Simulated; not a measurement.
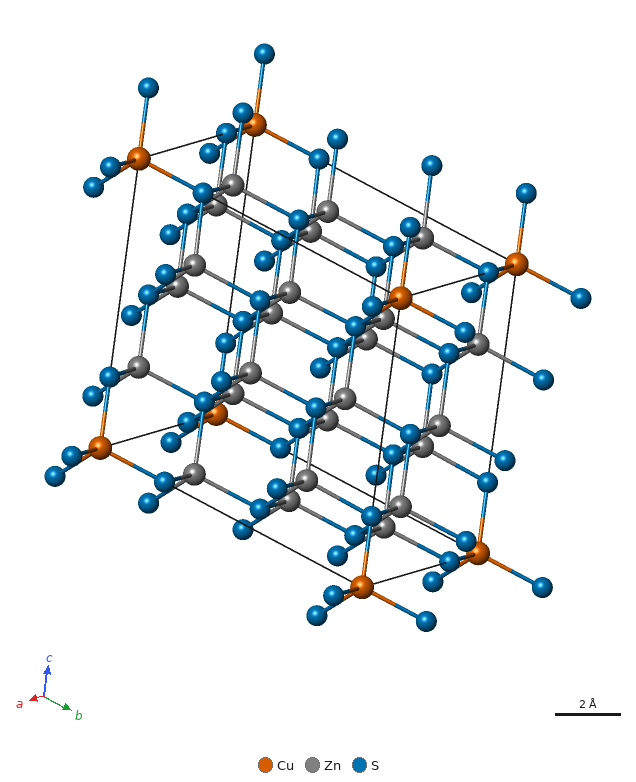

Figure 1. The starting structure (ball-and-stick view of the cell of the calculation, seen at an oblique angle; bonded neighbours outside the cell are drawn too). An atom can appear more than once, as a periodic image. Near neighbours in the periodic cell (some may lie outside the picture): Cu has 4 S at 2.27 Å; Zn has 4 S at 2.32 to 2.33 Å; S has 1 Cu at 2.27 Å and 3 Zn at 2.32 Å; S has 4 Zn at 2.32 to 2.33 Å.

# Geometry relaxation of Zn$_{15}$CuS$_{16}$ (charge −1) (part 1 of 2)

System: Zn$_{15}$CuS$_{16}$ (defect cell, 32 atoms in the cell, total charge −1).
Method: DFT PBEsol, scalar-relativistic, plane waves, PAW, no spin polarisation.

The structure derives from a Materials Project entry. It belongs to a series of runs on one base structure; here: Cu_Zn, charge -1, atoms relaxed at the host's cell.

What the program printed
```
Engine: dft, aarch64-unknown-linux-gnu
Pseudopotentials: kind: paw
Pseudopotential: Cu, paw, valence charge 19, recommended cutoff 420 eV (normal), Cu.paw
Pseudopotential: Zn, paw, valence charge 12, recommended cutoff 420 eV (normal), Zn.paw
Pseudopotential: S, paw, valence charge 6, recommended cutoff 420 eV (normal), S.paw
Functional definition: PBEsol
  exchange = pbesol_x
  correlation = pbesol_c
Crystal: 32 atoms, lattice volume = 614.636 Å³
Basis set: ecut = 420 eV, 12017 PW (Γ), exchange–correlation on 128×128×128 points (8 copies of the dense FFT grid, shifted against one another)
Bands: 180, of which v1, the nominal top of the filled ones, is band 148 counted from 1 (147 counted from 0)
Symmetry: 24 space group operations
Space group: I-43m (ITA 217), of the structure as read, at distance tolerance 8.5e-5 Å
k-points: 2 of 8 (time reversal used)
Non-local potential: Cu, projectors of the file, l = 0: 3, l = 1: 2, l = 2: 3, l = 3: 1
Non-local potential: Zn, projectors of the file, l = 0: 2, l = 1: 2, l = 2: 3, l = 3: 1
Non-local potential: S, projectors of the file, l = 0: 2, l = 1: 2, l = 2: 2
PAW form: soft (Blöchl's): semilocal exchange-correlation on the pseudo side does not see the compensation charge
PAW frozen core: Cu, regenerated for the run's functional, and the local potential with it (the file was generated under x = pbe(κ = 0.804, μ = 0.2195149727645171), c = pbe(β = 0.06672455060314922))
PAW frozen core: Zn, regenerated for the run's functional, and the local potential with it (the file was generated under x = pbe(κ = 0.804, μ = 0.2195149727645171), c = pbe(β = 0.06672455060314922))
PAW frozen core: S, regenerated for the run's functional, and the local potential with it (the file was generated under x = pbe(κ = 0.804, μ = 0.2195149727645171), c = pbe(β = 0.06672455060314922))
PAW one-centre angular grid: Cu, 590 points (default); XC on 64 Gauss nodes
PAW one-centre angular grid: Zn, 590 points (default); XC on 64 Gauss nodes
PAW one-centre angular grid: S, 110 points (default); XC on 64 Gauss nodes
Initial density: superposition of atomic densities (neutral atoms scaled as one to the charged cell's electrons: chi_scale 0, normalization atom), corrected by the library's trained network
Initial wavefunctions: pseudopotential atomic-orbital guess
Functional: x = pbesol(κ = 0.804, μ = 0.12345679012345678), c = pbesol(β = 0.046)
SCF iter   1: F=—  HF=-69979.314532 eV  |F-HF|=—  |Δ(HF+E_count)|=         —  Δρ=2.32e-2  dr2=2.06e0  ethr=1.77e-3  ⟨swp⟩=6.5  Hψ=1484  notcnv=0  defer=8
preconditioner: auto → Resta (q_TF=auto, 2.415 Å⁻¹)  ε∞=7.2  [insulator: Δε(μ)=2.325 eV  Ē_g=10.244 eV  σ=0.020 eV  W_gap=1.00  n_scr=140 (ndim 8)  ℏωp=25.4 eV  f_vac=0.026  D(μ)=0.00/eV (n_scr^D=0)  ε∞_Penn≈7.2]
SCF iter   2: F=—  HF=-69978.992411 eV  |F-HF|=—  |Δ(HF+E_count)|=   3.22e-1  Δρ=1.40e-2  dr2=7.95e-1  ethr=6.96e-4  ⟨swp⟩=2.0  Hψ=723  notcnv=0  defer=51
SCF iter   3: F=—  HF=-69978.765854 eV  |F-HF|=—  |Δ(HF+E_count)|=   2.27e-1  Δρ=5.01e-3  dr2=1.33e-1  ethr=2.68e-4  ⟨swp⟩=2.0  Hψ=668  notcnv=0  defer=51
SCF iter   4: F=—  HF=-69978.730388 eV  |F-HF|=—  |Δ(HF+E_count)|=   3.55e-2  Δρ=2.38e-3  dr2=3.85e-2  ethr=4.49e-5  ⟨swp⟩=2.0  Hψ=723  notcnv=0  defer=51
SCF iter   5: F=—  HF=-69978.725836 eV  |F-HF|=—  |Δ(HF+E_count)|=   4.55e-3  Δρ=9.50e-4  dr2=5.51e-3  ethr=1.30e-5  ⟨swp⟩=2.0  Hψ=573  notcnv=0  defer=51
SCF iter   6: F=—  HF=-69978.729414 eV  |F-HF|=—  |Δ(HF+E_count)|=   3.58e-3  Δρ=2.49e-4  dr2=4.03e-4  ethr=1.86e-6  ⟨swp⟩=2.0  Hψ=565  notcnv=0  defer=51
SCF iter   7: F=—  HF=-69978.729660 eV  |F-HF|=—  |Δ(HF+E_count)|=   2.47e-4  Δρ=7.68e-5  dr2=3.41e-5  ethr=1.36e-7  ⟨swp⟩=2.0  Hψ=596  notcnv=0  defer=51
SCF iter   8: F=-69978.729691 eV  HF=-69978.729693 eV  |F-HF|=1.75e-6  |Δ(HF+E_count)|=   3.23e-5  Δρ=2.62e-5  dr2=4.03e-6  ethr=7.60e-9  ⟨swp⟩=19.5  Hψ=3831  notcnv=0
SCF 1 converged in 8 iterations: F = -69978.729691 eV  dr2 = 4.03e-6
  greatest PAW one-centre occupation: 1.000 electrons in one spin orbital (limit 2), on the Cu atom at site 0 (counted from 0), in its partial waves of l = 0
relax step   1: F+E_penalty+E_count = -69978.72969092 eV  Δ(F+E_penalty+E_count) = +0.000e0 eV  max|allowed force component| = 1.453e-1 eV/Å  Δτ_max = 0.0000 Å  (8 SCF iters, dr2 threshold 2.25e-5 eV, accepted)
Initial density: handed on by an earlier stage of this run
Initial wavefunctions: those handed on with the density
iter 1 solved again at ethr=6.10e-7 eV; its pass at ethr=3.10e-3 eV (dr2=1.81e-3 eV) is discarded
SCF iter   1: F=—  HF=-69978.752447 eV  |F-HF|=—  |Δ(HF+E_count)|=         —  Δρ=6.27e-4  dr2=1.83e-3  ethr=6.10e-7  ⟨swp⟩=3.0  Hψ=1137  notcnv=0  defer=51
preconditioner: auto → Resta (q_TF=auto, 2.415 Å⁻¹)  ε∞=6.8  [insulator: Δε(μ)=2.744 eV  Ē_g=10.545 eV  σ=0.020 eV  W_gap=1.00  n_scr=140 (ndim 8)  ℏωp=25.4 eV  f_vac=0.017  D(μ)=0.00/eV (n_scr^D=0)  ε∞_Penn≈6.8]
SCF iter   2: F=—  HF=-69978.752147 eV  |F-HF|=—  |Δ(HF+E_count)|=   3.00e-4  Δρ=3.62e-4  dr2=5.64e-4  ethr=6.10e-7  ⟨swp⟩=2.0  Hψ=351  notcnv=0  defer=51
SCF iter   3: F=—  HF=-69978.752238 eV  |F-HF|=—  |Δ(HF+E_count)|=   9.16e-5  Δρ=5.26e-4  dr2=1.22e-3  ethr=1.90e-7  ⟨swp⟩=2.0  Hψ=605  notcnv=0  defer=51
SCF iter   4: F=—  HF=-69978.751991 eV  |F-HF|=—  |Δ(HF+E_count)|=   2.48e-4  Δρ=9.00e-5  dr2=5.23e-5  ethr=1.90e-7  ⟨swp⟩=2.0  Hψ=605  notcnv=0  defer=51
SCF iter   5: F=—  HF=-69978.751987 eV  |F-HF|=—  |Δ(HF+E_count)|=   3.97e-6  Δρ=5.22e-5  dr2=1.13e-5  ethr=1.77e-8  ⟨swp⟩=2.0  Hψ=605  notcnv=0  defer=51
SCF iter   6: F=-69978.751981 eV  HF=-69978.751981 eV  |F-HF|=2.67e-7  |Δ(HF+E_count)|=   5.81e-6  Δρ=1.34e-5  dr2=8.80e-7  ethr=4.46e-10  ⟨swp⟩=13.5  Hψ=3082  notcnv=0
SCF 2 converged in 6 iterations: F = -69978.751981 eV  dr2 = 8.80e-7
relax step   2: F+E_penalty+E_count = -69978.75198119 eV  Δ(F+E_penalty+E_count) = -2.229e-2 eV  max|allowed force component| = 8.203e-2 eV/Å  Δτ_max = 0.0116 Å  (6 SCF iters, dr2 threshold 1.32e-6 eV, accepted)
SCF iter   1: F=—  HF=-69978.761238 eV  |F-HF|=—  |Δ(HF+E_count)|=         —  Δρ=6.61e-4  dr2=2.08e-3  ethr=6.94e-6  ⟨swp⟩=3.0  Hψ=777  notcnv=0  defer=51
preconditioner: auto → Resta (q_TF=auto, 2.415 Å⁻¹)  ε∞=6.8  [insulator: Δε(μ)=2.784 eV  Ē_g=10.546 eV  σ=0.020 eV  W_gap=1.00  n_scr=140 (ndim 8)  ℏωp=25.4 eV  f_vac=0.017  D(μ)=0.00/eV (n_scr^D=0)  ε∞_Penn≈6.8]
SCF iter   2: F=—  HF=-69978.760896 eV  |F-HF|=—  |Δ(HF+E_count)|=   3.41e-4  Δρ=3.69e-4  dr2=6.79e-4  ethr=7.03e-7  ⟨swp⟩=1.5  Hψ=417  notcnv=0  defer=51
SCF iter   3: F=—  HF=-69978.760963 eV  |F-HF|=—  |Δ(HF+E_count)|=   6.68e-5  Δρ=4.95e-4  dr2=1.06e-3  ethr=2.29e-7  ⟨swp⟩=2.0  Hψ=605  notcnv=0  defer=51
SCF iter   4: F=—  HF=-69978.760754 eV  |F-HF|=—  |Δ(HF+E_count)|=   2.09e-4  Δρ=9.30e-5  dr2=6.73e-5  ethr=2.29e-7  ⟨swp⟩=2.0  Hψ=605  notcnv=0  defer=51
SCF iter   5: F=—  HF=-69978.760696 eV  |F-HF|=—  |Δ(HF+E_count)|=   5.83e-5  Δρ=3.91e-5  dr2=6.96e-6  ethr=2.27e-8  ⟨swp⟩=2.5  Hψ=568  notcnv=0  defer=51
SCF iter   6: F=—  HF=-69978.760693 eV  |F-HF|=—  |Δ(HF+E_count)|=   2.48e-6  Δρ=1.51e-5  dr2=9.51e-7  ethr=2.35e-9  ⟨swp⟩=2.0  Hψ=557  notcnv=0  defer=51
SCF iter   7: F=—  HF=-69978.760694 eV  |F-HF|=—  |Δ(HF+E_count)|=   4.73e-7  Δρ=5.25e-6  dr2=1.57e-7  ethr=3.21e-10  ⟨swp⟩=2.0  Hψ=565  notcnv=0  defer=51
SCF iter   8: F=-69978.760694 eV  HF=-69978.760694 eV  |F-HF|=2.47e-10  |Δ(HF+E_count)|=   1.14e-7  Δρ=1.46e-6  dr2=1.19e-8  ethr=3.38e-11  ⟨swp⟩=13.5  Hψ=2581  notcnv=0
SCF 3 converged in 8 iterations: F = -69978.760694 eV  dr2 = 1.19e-8
relax step   3: F+E_penalty+E_count = -69978.76069373 eV  Δ(F+E_penalty+E_count) = -8.713e-3 eV  max|allowed force component| = 4.666e-3 eV/Å  Δτ_max = 0.0128 Å  (8 SCF iters, accepted)
```

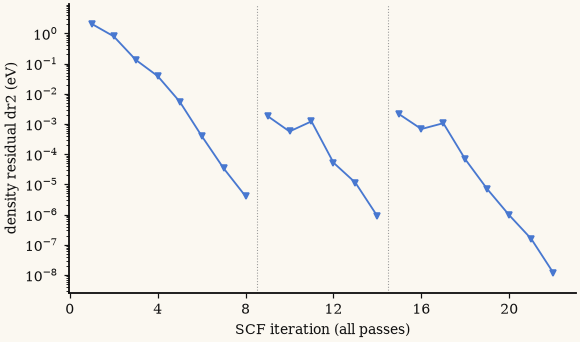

Figure 2. Convergence of the self-consistent field: density residual dr2 against the SCF iteration. The dotted lines part the SCF passes of the relaxation: geometry steps, rejected trials and re-solves on a re-selected basis. The passes take 8, 6 and 8 iterations.

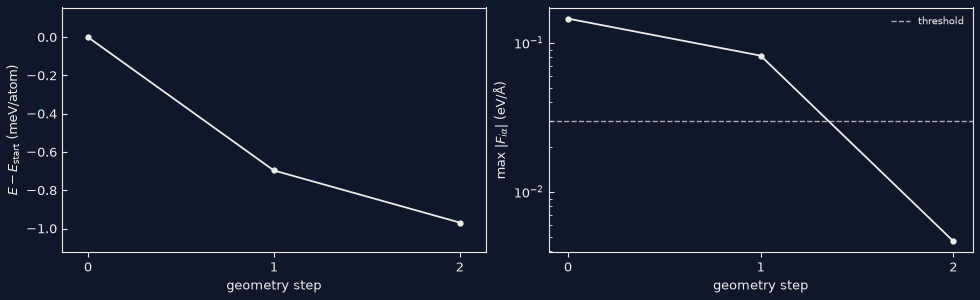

Figure 3. Progress of the relaxation, step by step (the first geometry is step 0 here and step 1 in the log).

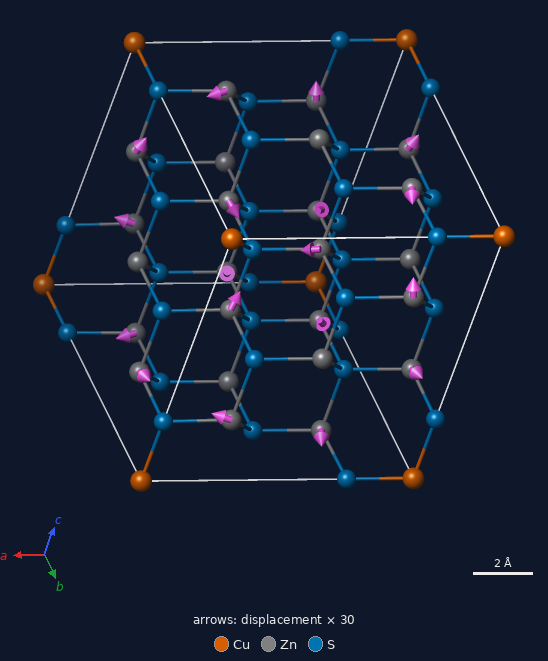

Figure 4. The starting structure with the displacements as pink arrows, magnified 30 times (ball-and-stick view of the cell of the calculation, seen at an oblique angle). The largest moves, 0.024 Å, are those of 12 atoms (Zn2, Zn3, Zn5, Zn7 and others). By element the largest moves are Zn 0.024 Å, S 0.004 Å. Cu stays in place. The cell doesn't change. Among the contacts that change: Zn10–S26 2.316 → 2.292 Å, Zn10–S25 2.323 → 2.334 Å, Zn10–S22 2.327 → 2.331 Å. The energy falls by 1.0 meV per atom in 2 geometry steps. Largest force component: 0.15 eV/Å at the start, 0.0047 eV/Å at the end. (Atoms are counted from 1 in the order of the input.)

```
SCF converged after 8 iterations
Free energy (F): -69978.760694 eV
Harris-Foulkes:  -69978.760694 eV  (|F-HF|=2.47e-10)
Internal energy: -69978.760694 eV  (E = F + TS)
E sigma→0 (E₀):  -69978.760694 eV
Fermi energy:    7.989289 eV
--- Per-component energies (eV) ---
  E_band       = -399.001299
  E_kinetic    = 3998.332866
  E_local      = -36565.281251  (includes V_loc(G=0)·N_el)
  E_nonlocal   = 10088.472322
  E_hartree    = 15439.131736
  E_xc         = -3675.335495
  E_vxc        = -2318.453328  (∫ρ·V_xc dr)
  E_paw        = -37842.731068  (= ΣΔE_a)
  E_vpaw       = -6480.339134  (= ΣTr[D̂ρ^β])
  E_aug_tail   = -0.005278  (compensation charges beyond the density's cutoff)
  E_ewald      = -21434.502240
  E_core_change = 13.157715  (= ΣΔE_core)
  E_smearing   = -0.000000  (= −TS)
  E_closure    = 0.000000  (closes the sum)
  E_deformation_potential = -12.211684  (in the stress; not in F)
  Σ components = -69978.760694   (vs F -69978.760694, Δ=0.00e0)
--- Forces (eV/Å), atoms counted from 1 ---
  atom   1  Cu     0.00000000     0.00000000     0.00000000
  atom   2  Zn     0.00247666    -0.00263220     0.00263220
  atom   3  Zn     0.00263220    -0.00247666     0.00263220
  atom   4  Zn     0.00000000    -0.00000000    -0.00000000
  atom   5  Zn    -0.00263220     0.00263220     0.00247666
  atom   6  Zn    -0.00000000     0.00000000     0.00000000
  atom   7  Zn     0.00247666     0.00263220    -0.00263220
  atom   8  Zn    -0.00263220     0.00247666     0.00263220
  atom   9  Zn    -0.00247666     0.00263220     0.00263220
  atom  10  Zn    -0.00263220    -0.00247666    -0.00263220
  atom  11  Zn     0.00263220     0.00263220    -0.00247666
  atom  12  Zn    -0.00000000     0.00000000     0.00000000
  atom  13  Zn    -0.00263220    -0.00263220    -0.00247666
  atom  14  Zn    -0.00247666    -0.00263220    -0.00263220
  atom  15  Zn     0.00263220     0.00247666    -0.00263220
  atom  16  Zn     0.00263220    -0.00263220     0.00247666
  atom  17  S     -0.00448171    -0.00448171    -0.00448171
  atom  18  S     -0.00126958     0.00126958    -0.00466600
  atom  19  S      0.00126958     0.00466600     0.00126958
  atom  20  S      0.00466600    -0.00126958    -0.00126958
  atom  21  S      0.00126958    -0.00466600    -0.00126958
  atom  22  S     -0.00126958     0.00466600    -0.00126958
  atom  23  S     -0.00126958    -0.00466600     0.00126958
  atom  24  S      0.00126958    -0.00126958    -0.00466600
  atom  25  S      0.00466600     0.00126958     0.00126958
  atom  26  S      0.00448171    -0.00448171     0.00448171
  atom  27  S      0.00126958     0.00126958     0.00466600
  atom  28  S     -0.00126958    -0.00126958     0.00466600
  atom  29  S      0.00448171     0.00448171    -0.00448171
  atom  30  S     -0.00448171     0.00448171     0.00448171
  atom  31  S     -0.00466600    -0.00126958     0.00126958
  atom  32  S     -0.00466600     0.00126958    -0.00126958
  max |Σ_I F_I| component: 3.04e-18 eV/Å
--- Charged-cell corrections in eV (Makov–Payne, q = -1.000 e, ε = 8.998) ---
  F (periodic)     = -69978.760694  (uncorrected; the corrections below are reported, never added to it)
  E_corr1          = +0.271843  (monopole, q²α_M/2εL)
  F Makov-Payne    = -69978.488851  (F + E_corr1; no measured alignment; for a localised charge, not one spread in a band: unchecked)
  no potential alignment in this run, which stands beside a crystal: run the host's input off dft write-host-input, and read the two finished runs by dft place-levels (neither reads a slab, a wire or a sheet, whose cell leaves a vacuum)
--- Band table (eV) ---
  k-point 0: bands = ["-103.9919", "-61.5433", "-61.5433", "-61.5433", "-6.8288", "-6.8288", "-6.8288", "-6.7303", "-6.1488", "-6.1488", "-6.1488", "-6.1474", "-6.1474", "-6.1454", "-6.1454", "-6.1454", "-6.0349", "-5.9650", "-5.9650", "-5.9650", "-0.4178", "-0.4104", "-0.4104", "-0.4104", "-0.3790", "-0.3790", "-0.3790", "-0.3733", "-0.3733", "-0.3733", "-0.3723", "-0.3723", "-0.3709", "-0.3709", "-0.3709", "-0.3584", "-0.3584", "-0.3584", "-0.3281", "-0.3079",
      "-0.3079", "-0.2919", "-0.2919", "-0.2919", "-0.2207", "-0.2207", "-0.2207", "-0.1923", "-0.1923", "-0.1836", "-0.1836", "-0.1836", "-0.1811", "-0.1270", "-0.1270", "-0.1270", "-0.0975", "-0.0975", "-0.0975", "-0.0928", "-0.0928", "-0.0928", "-0.0670", "-0.0593", "-0.0593", "0.0668", "0.0668", "0.0668", "0.0718", "0.0718", "0.0718", "0.0882", "0.0882", "0.0882", "0.1152", "0.1152", "0.1284", "0.1284", "0.1284", "0.1445",
      "0.1455", "0.1455", "0.1455", "0.1998", "0.1998", "0.1998", "0.2357", "0.2357", "0.2511", "0.2511", "0.2511", "0.2529", "0.2529", "0.2529", "0.2905", "1.3201", "1.3201", "1.3201", "1.3831", "1.3831", "1.4107", "1.4107", "1.4107", "1.4200", "1.4200", "1.4200", "1.8562", "2.9527", "2.9527", "2.9527", "3.2193", "3.3482", "3.3482", "3.4116", "3.4116", "3.4116", "3.5362", "3.5362", "3.5362", "3.5634",
      "3.5634", "3.5634", "3.6687", "4.1485", "4.1485", "4.1485", "4.2657", "4.2657", "4.3441", "4.3441", "4.3441", "4.3737", "4.4016", "4.4016", "4.4016", "5.0786", "5.0786", "5.0786", "5.3231", "5.3231", "5.5471", "5.5471", "5.5471", "5.8736", "5.8736", "6.5885", "6.5885", "6.5885", "9.4778", "9.4778", "9.4778", "9.6431", "10.2123", "10.2123", "10.2123", "10.2377", "10.2377", "10.2377", "10.2778", "10.2778",
      "10.3602", "10.3602", "10.3602", "10.5779", "11.9325", "11.9325", "11.9325", "11.9520", "11.9520", "11.9520", "11.9933", "11.9933", "12.0840", "12.0840", "12.0840", "12.6329", "12.9166", "12.9166", "12.9166", "12.9359"]
```

The PBEsol relaxation behind this (32 atoms in its input) took 26 s on 8 threads of Arm Neoverse V1, with a peak memory of 1.5 GiB. The command was `dft run input.yaml --threads 8 --pin off --max-ram 16384MiB --backend cpu --events-out ev --progress --plain --runs-dir out`. The machine was shared, and the program was a development build.
